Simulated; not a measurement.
**GdFe₄B: density-of-states calculation (part 3 of 3)**

The same run, continued: GdFe₄B (disordered cell, 18 atoms in the cell); DFT PBE, scalar-relativistic, plane waves, PAW, spin-polarised; cutoff 420 eV, 2×2×2 k-mesh, Gaussian smearing of 0.05 eV, collinear spins. The structure derives from a Materials Project entry. It belongs to a series of runs on one base structure; here: the glass on a finer mesh.

Geometry of the input (Å; fractional positions):
```
6.3047  0.0000  0.0000
0.0000  6.3047  0.0000
0.0000  0.0000  6.3047
B  0.8278  0.3500  0.8482
B  0.5013  0.6558  0.3519
B  0.4109  0.5004  0.1486
Fe 0.1273  0.3749  0.0040
Fe 0.2391  0.0443  0.8762
Fe 0.4084  0.9061  0.5525
Fe 0.5613  0.8899  0.0640
Fe 0.7004  0.0758  0.6994
Fe 0.5122  0.2840  0.9368
Fe 0.6687  0.4485  0.5680
Fe 0.8721  0.1112  0.0582
Fe 0.5804  0.1905  0.3212
Fe 0.7442  0.5179  0.1442
Fe 0.4316  0.6380  0.8118
Fe 0.7661  0.8476  0.3774
Gd -0.0295  0.7278  0.7529
Gd 0.1472  0.3029  0.5000
Gd 0.1313  0.7769  0.2164
```

Output, continued
```
  k-point 7 ↓: bands = ["-70.1444", "-70.1059", "-69.9965", "-69.9726", "-69.9312", "-69.9002", "-69.8378", "-69.8143", "-69.7429", "-69.7210", "-69.7012", "-69.6580", "-36.4584", "-36.4167", "-36.3389", "-36.2536", "-36.2256", "-36.2141", "-36.1850", "-36.1693", "-36.1460", "-36.1139", "-36.1111", "-36.0813", "-36.0722", "-36.0578", "-36.0470", "-36.0277", "-35.9989", "-35.9871", "-35.9669", "-35.9533", "-35.9440", "-35.9049", "-35.8991", "-35.8839", "-35.8627", "-35.8485", "-35.8381", "-35.8283",
      "-35.8112", "-35.7973", "-35.7730", "-35.7596", "-35.7241", "-35.7148", "-35.7062", "-35.6419", "-26.2095", "-25.5437", "-25.3947", "-4.6939", "-4.5474", "-4.4579", "-4.3187", "-4.0516", "-3.9399", "-3.8681", "-3.7892", "-3.6222", "6.1876", "7.5995", "8.8729", "10.1743", "10.3719", "10.9783", "11.5818", "11.8393", "11.9926", "12.4877", "12.6083", "12.8113", "12.8351", "13.0595", "13.1547", "13.2939", "13.3766", "13.4920", "13.5339", "13.7107",
      "13.7557", "13.7811", "13.9924", "14.0384", "14.0796", "14.2279", "14.2664", "14.3639", "14.4002", "14.5236", "14.5912", "14.6331", "14.7205", "14.8261", "14.8453", "14.9479", "15.0536", "15.1288", "15.1708", "15.2876", "15.3238", "15.4041", "15.4386", "15.5047", "15.5805", "15.6358", "15.6869", "15.8339", "15.8391", "15.9773", "16.0692", "16.1618", "16.2231", "16.2530", "16.3863", "16.4359", "16.4537", "16.4569", "16.5087", "16.5499",
      "16.5759", "16.5899", "16.6358", "16.6585", "16.6741", "16.7084", "16.7840", "16.8612", "16.8985", "16.9460", "16.9646", "16.9994", "17.0225", "17.0726", "17.1293", "17.1497", "17.1750", "17.2007", "17.2468", "17.2726", "17.2956", "17.3241", "17.3337", "17.3568", "17.3782", "17.4109", "17.4279", "17.4832", "17.5294", "17.5471", "17.5892", "17.6789", "17.8344", "17.9183", "18.0847", "18.1784", "18.3287", "18.4777", "18.6728", "18.9938",
      "19.1088", "19.2609", "19.4033", "19.7007", "20.0190", "20.1639", "20.6008", "20.8788", "21.1782", "21.4482", "21.5757", "21.9582", "22.1322", "22.2952", "22.5143", "22.6563", "23.1640", "23.3662", "23.8912", "24.0035", "24.2093", "24.4426", "25.2259", "25.5400", "25.7199", "26.0790", "26.1090", "26.4080", "26.4871", "26.5909", "26.9049", "27.3319", "27.5636", "27.6805", "28.0523", "28.2217", "28.6789", "28.8849", "29.1422", "29.4344",
      "29.7573", "29.9914", "30.0836", "30.2369", "30.3491", "30.5832", "30.8143", "31.2350", "31.3155", "31.6779", "31.8865", "31.9889", "32.3469", "32.6147", "32.9097", "33.1039", "33.2832", "33.4694", "33.5683", "33.7428", "33.9552", "34.0799", "34.2168", "34.5503", "34.9761", "35.1149", "35.2621", "35.8001", "35.9239", "36.0375", "36.1959", "36.3263", "36.4129", "36.8763", "37.1640", "37.3800", "37.4886", "37.6342", "37.8260", "37.9627",
      "38.3173", "38.4492", "38.4881", "38.7975", "38.9281", "39.0137", "39.1600", "39.2639", "39.5901", "39.8356", "39.9338", "40.0337", "40.2192", "40.4708"]
--- Löwdin populations: 18 sites ---
  site symbol       q [e]    m [muB]
     0      B      3.8853    -0.2530
     1      B      3.7491    -0.1448
     2      B      3.7326    -0.1641
     3     Fe     15.6299     1.4460
     4     Fe     15.7404     2.1332
     5     Fe     15.6855     2.0968
     6     Fe     15.5991     2.5636
     7     Fe     15.6221     2.2627
     8     Fe     15.6198     1.9563
     9     Fe     15.5800     2.0800
    10     Fe     15.6260     2.0670
    11     Fe     15.6314     2.5177
    12     Fe     15.4721     2.2584
    13     Fe     15.5550     2.4895
    14     Fe     15.7094     1.7818
    15     Gd     18.2290     6.7680
    16     Gd     17.8129     6.7128
    17     Gd     18.2213     6.8106
  spilling = 0.007448 (of n_electrons = 255.000000)
--- Bader charges: 18 sites ---
  site symbol  charge [e]  shift [e]    m [muB]
     0      B     -0.7824     0.0093    -0.1982
     1      B     -0.6285     0.0053    -0.1155
     2      B     -0.6951     0.0056    -0.1358
     3     Fe     -0.2720     0.0027     1.3865
     4     Fe     -0.3610     0.0002     2.0583
     5     Fe     -0.3381     0.0015     2.0451
     6     Fe      0.0459     0.0004     2.4843
     7     Fe     -0.0578     0.0015     2.2131
     8     Fe      0.0510     0.0039     1.8860
     9     Fe     -0.0688     0.0025     2.0265
    10     Fe     -0.1736     0.0022     1.9912
    11     Fe      0.0131     0.0000     2.4658
    12     Fe      0.1071     0.0032     2.2184
    13     Fe     -0.0422     0.0007     2.4279
    14     Fe     -0.3555     0.0019     1.7506
    15     Gd      1.0942     0.0001     6.8302
    16     Gd      1.4167     0.0000     6.7906
    17     Gd      1.0471     0.0002     6.8722
  estimated error of the sums over rays = 9.1e-4 e
--- Occupation matrices: 3 shells (Löwdin-built; ε = 2.00e-2, provisional) ---
  Gd15 f_4F: site group C1 (1)
  Gd15 f_4F up     Tr n = 6.9894  λ = 0.998 0.998 0.998 0.999 0.999 0.999 0.999  [7× z3 0.14 A(1.00)]
  Gd15 f_4F dn     Tr n = 0.1534  λ = 0.011 0.012 0.017 0.020 0.026 0.029 0.037  [7× z3 0.14 A(1.00)]
  Gd16 f_4F: site group C1 (1)
  Gd16 f_4F up     Tr n = 6.9951  λ = 0.999 0.999 0.999 0.999 0.999 0.999 1.000  [7× z3 0.14 A(1.00)]
  Gd16 f_4F dn     Tr n = 0.1696  λ = 0.013 0.016 0.021 0.024 0.028 0.030 0.037  [7× z3 0.14 A(1.00)]
  Gd17 f_4F: site group C1 (1)
  Gd17 f_4F up     Tr n = 6.9859  λ = 0.997 0.997 0.998 0.998 0.998 0.999 0.999  [7× z3 0.14 A(1.00)]
  Gd17 f_4F dn     Tr n = 0.1629  λ = 0.012 0.015 0.017 0.021 0.027 0.032 0.040  [7× z3 0.14 A(1.00)]
  Tr n, λ and their labels are of the run-group-symmetrised matrices; stabiliser: 1 of 2 elements of G0×{1,Θ} (closed), max defect 8.3e-16 at τ = 4.2e-3
```

File bader_charges.tsv
```
# site	symbol	x_ang	y_ang	z_ang	partial_charge_e	electrons	volume_ang3	relative_density_drop	shared_charge_e	partial_wave_shift_e	spin_moment_mub
# quadrature_error_electrons = 9.1e-4
0	B	5.2189	2.2065	5.3476	-0.78241	5.78241	10.00	-	-0.78241	0.00930	-0.19820
1	B	3.1604	4.1344	2.2186	-0.62854	5.62854	9.79	-	-0.62854	0.00534	-0.11550
2	B	2.5904	3.1548	0.9368	-0.69506	5.69506	9.77	-	-0.69506	0.00560	-0.13584
3	Fe	0.8026	2.3635	0.0255	-0.27199	26.27199	14.58	-	-0.27199	0.00267	1.38648
4	Fe	1.5073	0.2795	5.5242	-0.36103	26.36103	15.05	-	-0.36103	0.00016	2.05829
5	Fe	2.5749	5.7130	3.4835	-0.33807	26.33807	15.38	-	-0.33807	0.00150	2.04511
6	Fe	3.5385	5.6103	0.4038	0.04586	25.95414	12.82	-	0.04586	0.00043	2.48425
7	Fe	4.4159	0.4776	4.4093	-0.05781	26.05781	13.54	-	-0.05781	0.00148	2.21312
8	Fe	3.2294	1.7906	5.9062	0.05103	25.94897	11.34	-	0.05103	0.00391	1.88599
9	Fe	4.2159	2.8278	3.5813	-0.06881	26.06881	13.99	-	-0.06881	0.00252	2.02647
10	Fe	5.4984	0.7012	0.3672	-0.17359	26.17359	13.97	-	-0.17359	0.00223	1.99123
11	Fe	3.6594	1.2012	2.0251	0.01308	25.98692	13.63	-	0.01308	0.00001	2.46581
12	Fe	4.6921	3.2654	0.9089	0.10707	25.89293	12.95	-	0.10707	0.00317	2.21840
13	Fe	2.7211	4.0227	5.1179	-0.04216	26.04216	14.29	-	-0.04216	0.00069	2.42791
14	Fe	4.8300	5.3440	2.3797	-0.35554	26.35554	14.64	-	-0.35554	0.00193	1.75063
15	Gd	-0.1857	4.5884	4.7470	1.09418	62.90582	17.77	-	1.09418	0.00007	6.83023
16	Gd	0.9280	1.9100	3.1523	1.41668	62.58332	19.36	-	1.41668	0.00000	6.79063
17	Gd	0.8277	4.8984	1.3641	1.04711	62.95289	17.71	-	1.04711	0.00019	6.87220
```

File populations.tsv
```
# site	symbol	l	j	q_up	q_dn
# orbitals = lowdin
# n_electrons = 255.000000
# spilling = 0.007448
# projection_atom_Gd: [Kr 4d10] 4f7 5s2 5p6 5d1 6s2
0	B	0_2S	-	0.566257	0.592314
0	B	1_2P	-	1.249882	1.476817
1	B	0_2S	-	0.490511	0.517181
1	B	1_2P	-	1.311637	1.429758
2	B	0_2S	-	0.493592	0.516224
2	B	1_2P	-	1.290663	1.432117
3	Fe	0_3S	-	0.986104	0.986583
3	Fe	0_4S	-	0.341977	0.347143
3	Fe	1_3P	-	2.995333	2.995292
3	Fe	2_3D	-	4.214533	2.762927
4	Fe	0_3S	-	0.987830	0.988073
4	Fe	0_4S	-	0.417450	0.426417
4	Fe	1_3P	-	2.994991	2.994202
4	Fe	2_3D	-	4.536530	2.394927
5	Fe	0_3S	-	0.987984	0.988366
5	Fe	0_4S	-	0.391228	0.394014
5	Fe	1_3P	-	2.995538	2.994741
5	Fe	2_3D	-	4.516363	2.417216
6	Fe	0_3S	-	0.991102	0.991411
6	Fe	0_4S	-	0.395319	0.405039
6	Fe	1_3P	-	2.997465	2.997202
6	Fe	2_3D	-	4.697451	2.124121
7	Fe	0_3S	-	0.988376	0.988842
7	Fe	0_4S	-	0.380850	0.391062
7	Fe	1_3P	-	2.995941	2.995503
7	Fe	2_3D	-	4.577204	2.304288
8	Fe	0_3S	-	0.986121	0.986673
8	Fe	0_4S	-	0.352326	0.361923
8	Fe	1_3P	-	2.995576	2.995516
8	Fe	2_3D	-	4.454032	2.487641
9	Fe	0_3S	-	0.987108	0.987740
9	Fe	0_4S	-	0.342067	0.344165
9	Fe	1_3P	-	2.995478	2.994965
9	Fe	2_3D	-	4.505326	2.423143
10	Fe	0_3S	-	0.987376	0.987807
10	Fe	0_4S	-	0.375752	0.381274
10	Fe	1_3P	-	2.995366	2.995334
10	Fe	2_3D	-	4.487987	2.415086
11	Fe	0_3S	-	0.991573	0.991841
11	Fe	0_4S	-	0.412136	0.418998
11	Fe	1_3P	-	2.997661	2.996917
11	Fe	2_3D	-	4.673206	2.149094
12	Fe	0_3S	-	0.987267	0.988042
12	Fe	0_4S	-	0.326595	0.324570
12	Fe	1_3P	-	2.996107	2.996078
12	Fe	2_3D	-	4.555262	2.298138
13	Fe	0_3S	-	0.990540	0.990953
13	Fe	0_4S	-	0.369727	0.376997
13	Fe	1_3P	-	2.997156	2.996650
13	Fe	2_3D	-	4.664807	2.168141
14	Fe	0_3S	-	0.984912	0.985040
14	Fe	0_4S	-	0.368071	0.373421
14	Fe	1_3P	-	2.993785	2.992415
14	Fe	2_3D	-	4.398830	2.612888
15	Gd	0_5S	-	0.977120	0.979550
15	Gd	0_6S	-	0.350493	0.372890
15	Gd	1_5P	-	2.978763	2.963269
15	Gd	2_5D	-	1.202762	1.261394
15	Gd	3_4F	-	6.989368	0.153408
16	Gd	0_5S	-	0.985461	0.987507
16	Gd	0_6S	-	0.323170	0.340914
16	Gd	1_5P	-	2.988808	2.982362
16	Gd	2_5D	-	0.970269	1.069696
16	Gd	3_4F	-	6.995119	0.169556
17	Gd	0_5S	-	0.974855	0.977280
17	Gd	0_6S	-	0.321761	0.337179
17	Gd	1_5P	-	2.975741	2.956005
17	Gd	2_5D	-	1.257634	1.271993
17	Gd	3_4F	-	6.985946	0.162907
```

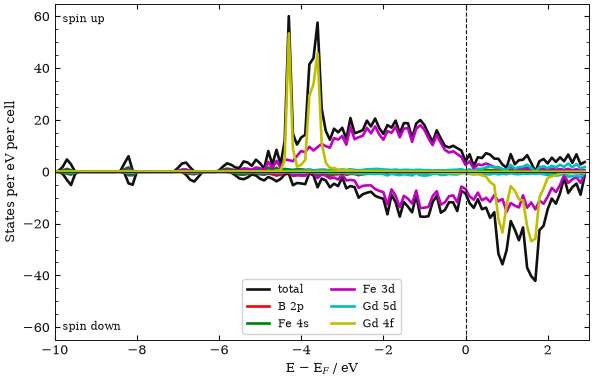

Density of states (projected on Löwdin-orthogonalised atomic shells), with energies from the Fermi level. There are states at the Fermi level: a metal at this level of theory.

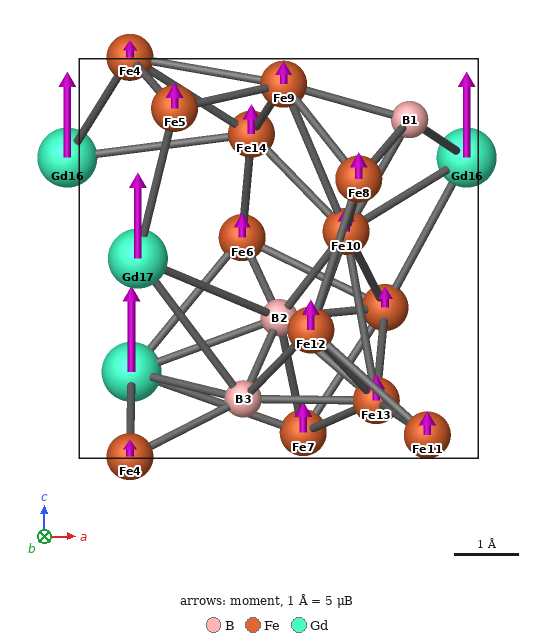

Magnetic moments of the sites as pink arrows (ball-and-stick view of the cell of the calculation, along the b axis; atoms are numbered from 1 in the order of the input); small moments hardly show. The run is collinear, so the axis drawn is arbitrary. Site moments: Gd17 (6.80 μB); Gd16, Gd18 (6.79 μB); Fe7 (2.47 μB); Fe12 (2.41 μB); Fe14 (2.37 μB); Fe8 (2.12 μB); Fe13 (2.11 μB), among others. They are counted near the atoms and needn't add up to the moment of the cell.

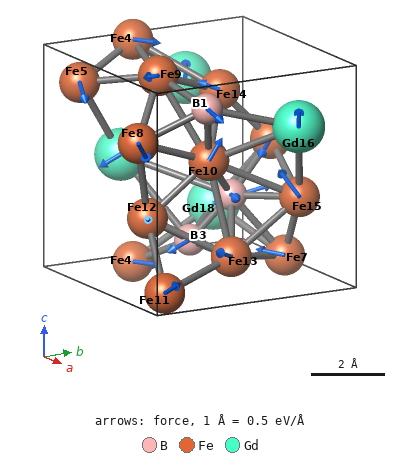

Forces on the atoms as blue arrows (ball-and-stick view of the cell of the calculation, seen at an oblique angle; atoms are numbered from 1 in the order of the input). The largest act on Gd18 (0.91 eV/Å); Fe15 (0.71 eV/Å); Gd16 (0.60 eV/Å); Fe6 (0.53 eV/Å), among others. 

Summary

| quantity | value |
| --- | --- |
| outcome | converged |
| electrons treated | 255 |
| free energy | −82227.6292 eV |
| Fermi energy | 15.645 eV |
| gap on the k-point mesh | none (metallic) |
| net moment of the cell | 45.00 μB |
| integrated absolute moment | 46.98 μB |
| pressure | −0.75 GPa |
| largest force (length of the vector) | 0.906 eV/Å |
| hardware | 8 threads of Arm Neoverse V1, 24 GiB of memory available, shared host |
| wall time | 59 s (CPU time 7.5 min) |
| peak memory | 2.4 GiB |

Notes

The electronic state found may not be the lowest one. The k-point mesh may be coarse for a cell of this size, so the results may not be converged.
